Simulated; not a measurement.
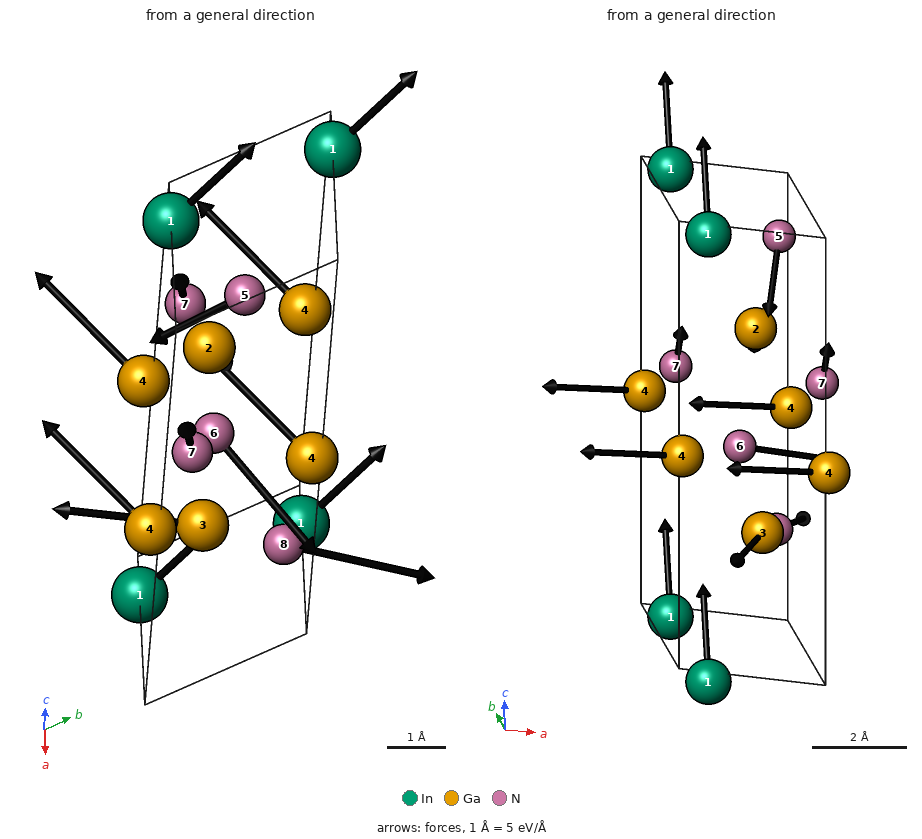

Drawn in the spheres-only manner and seen from two general directions. Lines trace the edges of the cell (the run's own, in a reduced setting). The arrows are the computed forces on the atoms.

System: InGa$_{3}$N$_{4}$. Computed with DFT PBEsol, scalar-relativistic, plane waves, PAW. Settings: plane waves to 420 eV, k-points about 0.19 Å⁻¹ apart, Gaussian smearing of 0.05 eV, no spin polarisation.

Could this be the end point of a relaxation?

Answer. No. The atoms still feel forces of up to about 13 eV/Å, far above a usual threshold of 0.01 to 0.03 eV/Å.

How big are the forces on each element on average?

Answer. Mean magnitudes: about In 8.6 eV/Å, Ga 8.4 eV/Å, N 9.2 eV/Å.

The cell started as a structure listed in the Materials Project. The cell was then strained or its atoms displaced on purpose. It went into a calculation with the program.

Run time: the PBEsol single point behind this (8 atoms in its input) needed 46 s on 2 threads of AMD EPYC 7R43 (Zen 3), with a peak memory of 1.1 GiB. The host was shared, and the program was a development build.
